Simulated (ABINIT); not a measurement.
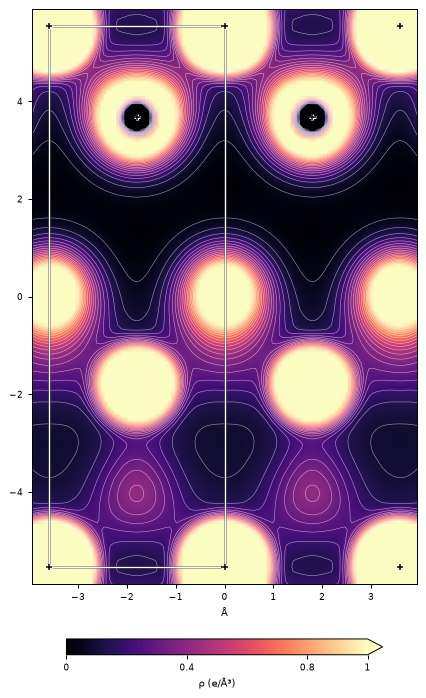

The valence pseudo-density on a plane through atoms (crosses mark nuclei in the plane).

The calculation used ABINIT 10.8.3, Kohn-Sham DFT of a periodic cell, PBE, JTH PAW PBE v2.0.

Candidates:
A. NbW, a = 5.35 Å, b = 5.35 Å, c = 5.35 Å, α = 90.00°, β = 90.00°, γ = 90.00°. Space group Fm-3m; a generated structure, not necessarily the stable one.
B. HfS$_{3}$, a = 5.13 Å, b = 3.60 Å, c = 9.17 Å, α = 90.00°, β = 97.56°, γ = 90.00°. Space group P2₁/m; a cell that goes back to a database of computed crystals (as listed there, or changed since), not necessarily the ambient phase; not relaxed (largest force 0.4 eV/Å).
C. Mo$_{2}$N, a = 4.20 Å, b = 4.20 Å, c = 4.98 Å, α = 114.93°, β = 114.93°, γ = 90.00°. Space group P1; not relaxed (largest force 1.6 eV/Å); computed pressure about 12 GPa in this cell.

Which system is this?

Answer. Candidate B: HfS$_{3}$ on the (101) plane of the conventional cell, which holds Hf and S. Hf–S (2.59 Å): ρ is about 0.41 e/Å³ halfway.

Timing: 3 timed runs behind this (PBE single point; inputs of 2 to 8 atoms) took 18 s to 15 min of wall time each, on 1 to 4 threads or MPI ranks of Arm Neoverse V1 or Arm Neoverse V2. Launch command of the longest: `mpirun --bind-to none -np 4 abinit run.abi > log 2>&1`. The hosts were shared with other jobs, which can slow a run.
